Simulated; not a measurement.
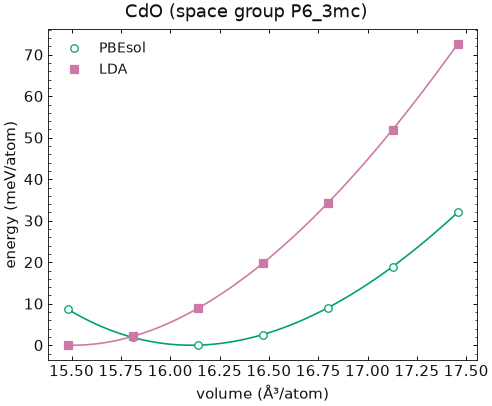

Figure. Energy against volume, with one curve for each functional, for CdO (space group P6_3mc).

The fitted equilibrium volumes, smallest first, are LDA 15.506, PBEsol 16.108 Å³/atom. The fitted bulk moduli, smallest first, are PBEsol 105.7, LDA 118.6 GPa.

How it was computed, with an electronic-structure code: all-electron LAPW DFT, no spin polarisation; energies at scaled volumes of the given cell, shape and fractions fixed, counted from the fit's minimum, third-order Birch-Murnaghan fit. All runs: no spin polarisation.

k mesh 8×8×5; occupations Fermi–Dirac; smearing width 0.05 eV; potentials all electron LAPW, scalar relativistic.

Limits of the calculation: the fit and the printed pressures may not fully agree, or the minimum may lie near the end of the range (LDA); the atomic fractions, and in a volume scan the shape, are frozen while scaling, which makes layered, chain and framework solids too stiff.

Wall times with 4 atoms in the input: LDA equation of state, 3.8 min; PBEsol equation of state, 4.1 min. They ran on 2 threads of Arm Neoverse V1. This isn't a like-for-like benchmark. The hosts were shared with other jobs. The program was a development build.
